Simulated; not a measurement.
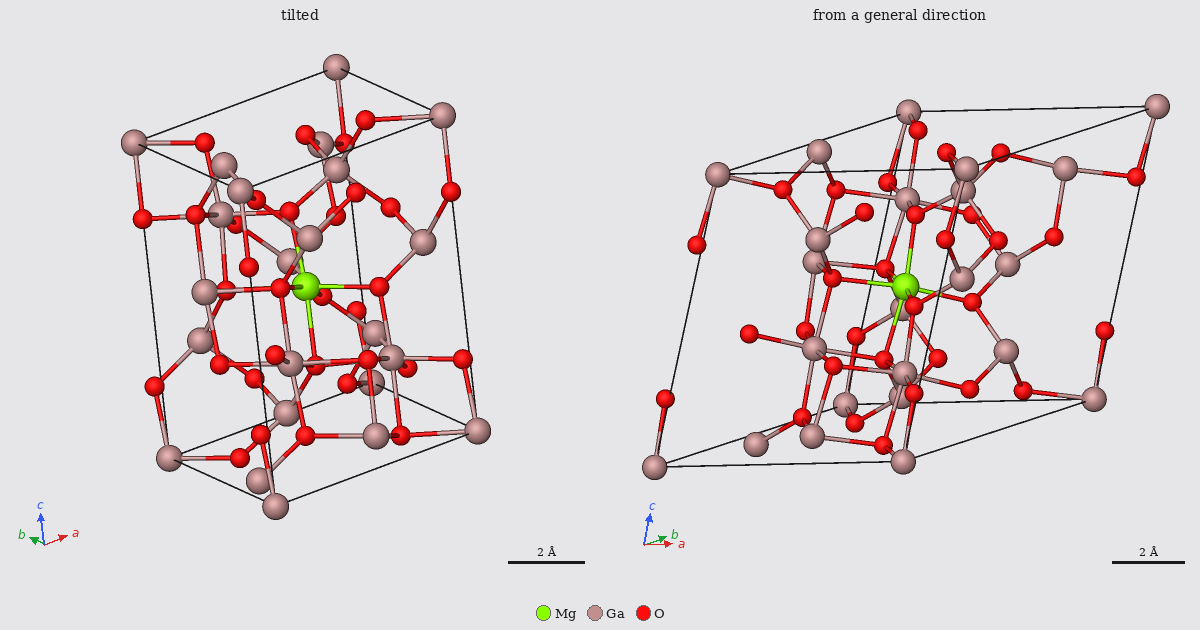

We look at a ball-and-stick model of the crystal slightly off an axis and from a general direction. The frame is the supercell; atoms at its boundary are shown with their periodic copies. The host is Ga2O3, in a cell of 40 sites, and the cell carries a charge of -1.

Q: What kind of defect was put in?

A: Magnesium on a gallium site (a substitutional impurity). It is bonded to six O in a distorted octahedral arrangement at about 2.0 to 2.1 Å.

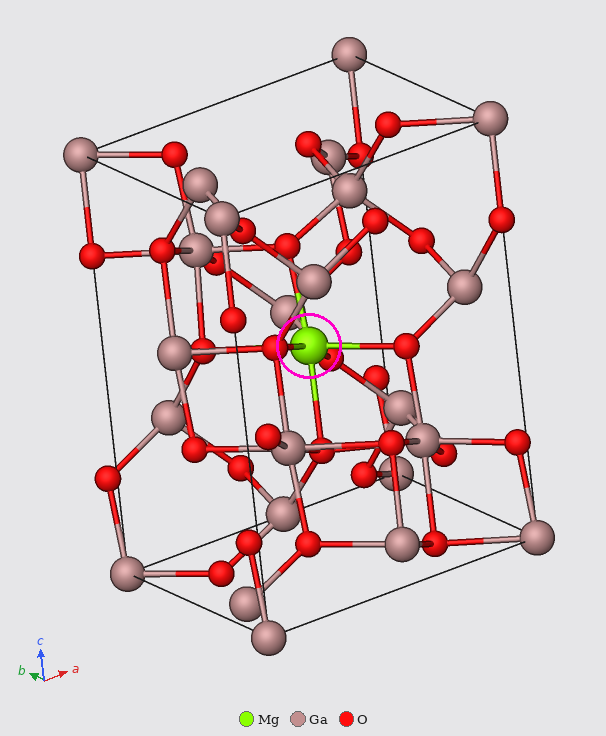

The same cell with a ring at the defect's site.

The atoms were relaxed in the host's cell with the program, DFT PBEsol, scalar-relativistic, plane waves, PAW.

Time and hardware: the PBEsol relaxation behind this (40 atoms in its input) took 46 s of wall time on 8 threads of Arm Neoverse V1, with a peak memory of 2 GiB. The machine was shared, so the time is rough. The program was a development build.
